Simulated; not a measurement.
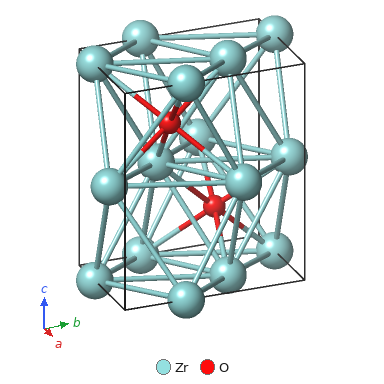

System: Zr₃O, space group P6_322 (No. 182). The picture shows the cell.

Input of the run:
```
crystal:
  lattice:
    - [5.5835012637, 0.0, 0.0]
    - [-2.7917506319, 4.8354539364, 0.0]
    - [0.0, 0.0, 5.1681962456]
  atoms:
    - { symbol: Zr, position: [0.340592471, 0.0, 0.0] }
    - { symbol: Zr, position: [0.340592471, 0.340592471, 0.5] }
    - { symbol: Zr, position: [0.0, 0.340592471, 0.0] }
    - { symbol: Zr, position: [0.659407529, 0.0, 0.5] }
    - { symbol: Zr, position: [0.659407529, 0.659407529, 0.0] }
    - { symbol: Zr, position: [0.0, 0.659407529, 0.5] }
    - { symbol: O, position: [0.3333333333, 0.6666666667, 0.25] }
    - { symbol: O, position: [0.6666666667, 0.3333333333, 0.75] }
basis:
  ecutwfc: 420
kpoints:
  mp_grid: { grid: [6, 6, 8] }
hamiltonian:
  xc: pbesol
scf:
  occupations: { method: fermi_dirac, width: 0.15 }
output:
  eigenvalues: true
phonons:
  method: dfpt
  eigenvectors: true
  qmesh: [2, 2, 2]
  temperatures: { t_max: 1000, t_step: 100 }
  qpath:
    path:
      - [[0.0, 0.0, 0.0], [0.5, 0.0, 0.0], [0.33333333, 0.33333333, 0.0], [0.0, 0.0, 0.0], [0.0, 0.0, 0.5], [0.5, 0.0, 0.5], [0.33333333, 0.33333333, 0.5], [0.0, 0.0, 0.5]]
      - [[0.5, 0.0, 0.5], [0.5, 0.0, 0.0]]
      - [[0.33333333, 0.33333333, 0.5], [0.33333333, 0.33333333, 0.0]]
    npoints: 8
```

Run as:
```bash
dft run input.yaml --threads 4 --pin off --max-ram 12288MiB --backend cpu --events-out ev --progress --plain --runs-dir out
```

Calculation: harmonic phonon frequencies at the irreducible points of a q mesh with atoms at rest in the given cell, q in fractions of the reciprocal cell vectors, no long-range term at q = 0, imaginary frequencies are negative, the first points where there are many; plane waves with PAW datasets. Level: PBEsol, no spin polarisation.

```tsv
setting	value
wave cutoff	420 eV
k mesh	6×6×8
occupations	Fermi–Dirac
smearing width	0.15 eV
pressure	0 GPa
phonon method	linear response
q mesh	2×2×2
```

What does the calculation give for the phonon frequencies at several wave vectors (in fractions of the reciprocal vectors of the given cell)?

No frequency is imaginary, so the structure is stable to these displacements at the wave vectors computed. The highest mode among the wave vectors computed lies at 447.4 cm⁻¹, at (0 0 −0.5).

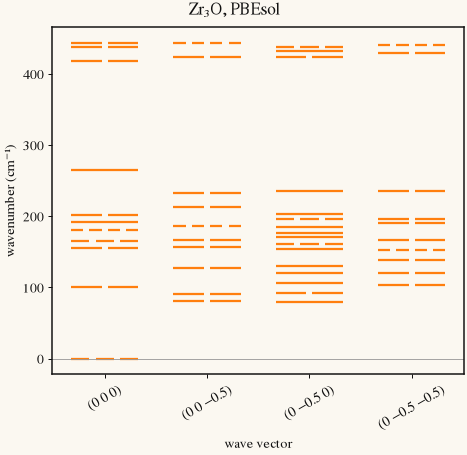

Imaginary frequencies are drawn as negative.

Keep in mind: metal sensitive to the k mesh; phonon interpolation lacks quadrupole term.

Run time: the PBEsol phonon run behind this needed 5.9 min of wall time on 4 threads of Intel Xeon 6975P-C (Granite Rapids), with a peak memory of 3.1 GiB. The host was shared, and the program was a development build.
